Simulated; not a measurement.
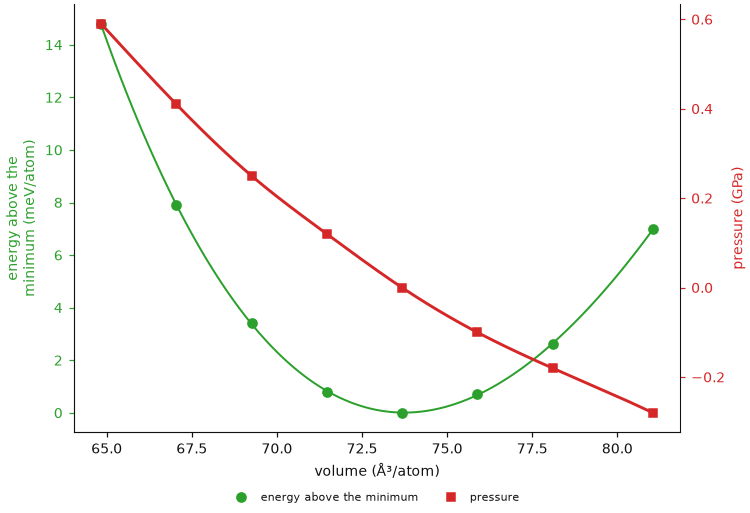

Calculation: third-order Birch-Murnaghan fit to density functional energies at scaled volumes of the given relaxed cell, shape and atoms relaxed at each volume (as far as symmetry leaves them free); energies count from the fitted minimum; plane waves with PAW datasets, Γ-centred k mesh. Level: PBE, no spin polarisation.

wave cutoff 420 eV; k mesh 12×12×12; occupations Gaussian; smearing width 0.1 eV.

Cell as given: a = 4.574 Å, b = 4.574 Å, c = 4.574 Å, α = 109.47°, β = 109.47°, γ = 109.47°; 1 atom.

Caption: Energy above the minimum and pressure against volume for K, space group Im-3m (No. 229).

A third-order Birch–Murnaghan fit gives V0 = 73.74 Å³/atom, B0 = 3.59 GPa and B′ = 3.8. The energy above the minimum is 14.8 meV/atom at volume 64.835 Å³/atom and 7.0 meV/atom at 81.044 Å³/atom; the lowest computed point is at volume 73.676 Å³/atom (0.0 meV/atom), in a single well. The pressure falls from 0.59 GPa at volume 64.835 Å³/atom to −0.28 GPa at 81.044 Å³/atom, and changes sign near 73.7 Å³/atom. The solid is metallic at every point.

Wall times, where recorded: PBE single point (7 runs), 2.5 to 3.1 s each; PBE cell relaxation, 11 s. They ran on one thread of Arm Neoverse V1. This isn't a like-for-like benchmark. The hosts were shared, and the program was a development build.
